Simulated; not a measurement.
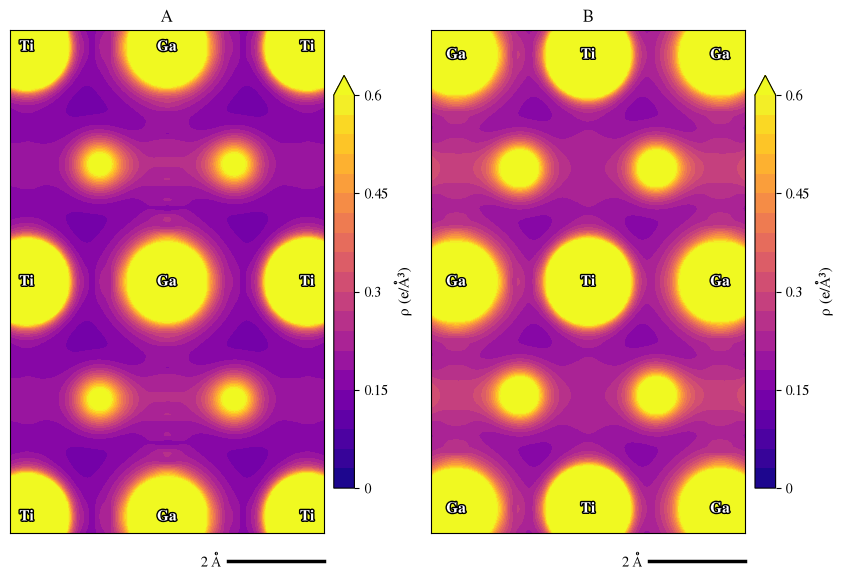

Ti3Ga. The valence charge density (pseudo) of two cells that differ in size and shape, on the (010) plane of each (indices in the axes of the calculation cell), at one length scale and on one colour scale: A has 18.1 Å³ an atom and B 15.5.

Level of theory: DFT PBE, scalar-relativistic, plane waves, PAW.

Core electrons are frozen (PAW), and the valence fields are smoothed inside the atomic spheres.

The larger cell:

```xyz
8
Lattice="5.8453 0.0000 0.0000 -2.9227 5.0622 0.0000 0.0000 0.0000 4.8949" Properties=species:S:1:pos:R:3 pbc="T T T"
Ti    2.9226    3.3412    1.2237
Ti   -1.4322    4.2017    3.6712
Ti    1.4904    0.8605    1.2237
Ti    0.0000    1.7210    3.6712
Ti    4.3549    0.8605    1.2237
Ti    1.4322    4.2017    3.6712
Ga    0.0000    3.3748    1.2237
Ga    2.9227    1.6874    3.6712
```

The smaller cell: a = 5.500 Å, b = 5.500 Å, c = 4.730 Å, α = 90.00°, β = 90.00°, γ = 120.00°.

What does the compression do to the bonding and the properties?

From the larger cell to the smaller, Ti–Ga goes from 2.92 to 2.75 Å, and the density at its midpoint from 0.19 to 0.24 e/Å³; the pressure goes from −10 to 7 GPa.

Time and hardware: of two timed runs behind this (PBE single point; inputs of 8 atoms), the shorter took 25 s of wall time and the longer 29 s, on 4 threads of Arm Neoverse N1. Launch command: `dft run input.yaml --threads 4 --pin off --max-ram 8192MiB --backend cpu --events-out ev --progress --plain --runs-dir out`. The hosts were shared with other jobs. The program was a development build.
